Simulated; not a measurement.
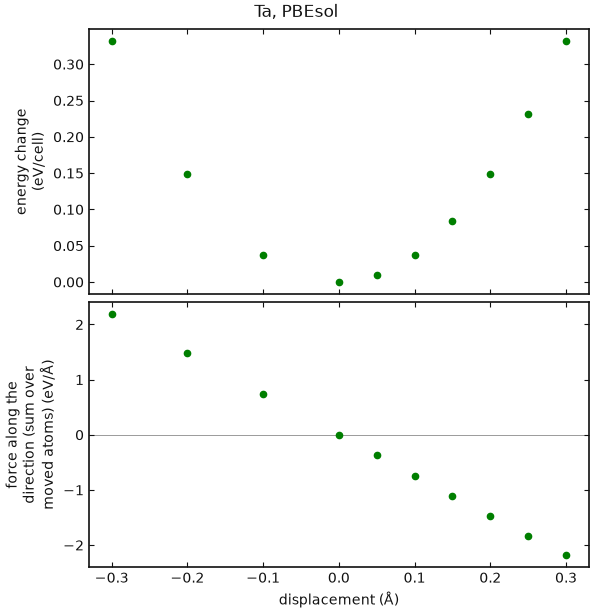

The plot gives the computed energy change and force along the direction (sum over moved atoms) against displacement for Ta, space group Fm-3m (No. 225).

The given structure:
```xyz
8
Lattice="0.0000 4.2200 4.2200 4.2200 0.0000 4.2200 4.2200 4.2200 0.0000" Properties=species:S:1:pos:R:3 pbc="T T T"
Ta    0.0000    0.0000    0.0000
Ta    2.1100    2.1100    0.0000
Ta    2.1100    0.0000    2.1100
Ta    4.2200    2.1100    2.1100
Ta    0.0000    2.1100    2.1100
Ta    2.1100    4.2200    2.1100
Ta    2.1100    2.1100    4.2200
Ta    4.2200    4.2200    4.2200
```

How it was computed, with an electronic-structure code: one atom of a crystal moved along a line, all else fixed, by plane-wave density functional theory with PAW datasets, free energies less that of the undisturbed cell; scalar-relativistic. Level: PBEsol, no spin polarisation.

wave cutoff 420 eV; k mesh 10×10×10; occupations Gaussian; smearing width 0.15 eV; k shift (0, 0, 0) (mesh steps); start as given; moved atom 1; direction (−0.7071, −0.7071, 0) (Cartesian unit vector).

The points at displacement −0.2, 0.1 and 0.3 follow from computed ones by symmetry.

Question: Is the starting structure at a minimum along this coordinate?

Answer: Yes: the energy rises on both sides of the starting structure, which is therefore a minimum along this path.

Question: How does the force along the direction (sum over moved atoms) vary with displacement?

Answer: It falls from 2.18 eV/Å at displacement −0.30 Å to −2.18 eV/Å at 0.30 Å, and changes sign near 0.00 Å.

Question: What does the calculation give for the harmonic force constant k (E = k x²/2 near the start)?

Answer: 7.47 eV/Å².

Keep in mind: reference crystal is not relaxed.

Time and hardware: 7 of the runs behind this (PBEsol single point; inputs of 8 atoms) took 23 s to 2.2 min of wall time each (median 97 s), on 2 threads of Intel Xeon at 2.5 GHz (Skylake/Cascade Lake). Launch command: `dft run input.yaml --threads 2 --pin off --max-ram 5120MiB --backend cpu --events-out ev --progress --plain --runs-dir out`. The hosts were shared, so the times are rough. The program was a development build.
